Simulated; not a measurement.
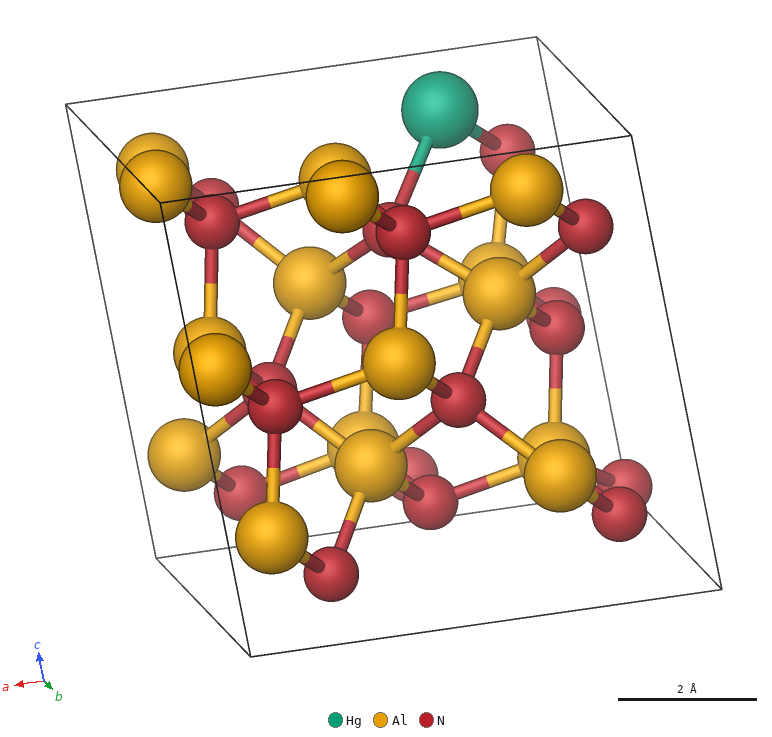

A ball-and-stick rendering, viewed from a general direction. Atoms at the boundary of the simulation cell (the box) are drawn once for each face, edge or corner they touch.

- The structure is one of Al₁₇HgN₁₈.
- It is rhombohedral (trigonal R), space group R3m (No. 160).
- The cell comprises 1 formula unit: 17 Al, 1 Hg, 18 N.
- Hg bonds to four N in a tetrahedral arrangement at about 2.2 Å. About every Al there are four N in a distorted tetrahedral arrangement at about 1.9 Å.
- By contacts within bonding range, the coordination numbers are N 4.
- The bonds build a three-dimensional framework.

The structure comes from a structure listed in the Materials Project, repeated into a supercell with a point defect put in. The atoms were relaxed in a fixed cell with DFT PBE, scalar-relativistic, plane waves, PAW.

The PBE relaxation behind this (36 atoms in its input) took 59 s (wall time) on 8 threads of Arm Neoverse V1, with a peak memory of 1.2 GiB. The host was shared, so the time is rough. The program was a development build.
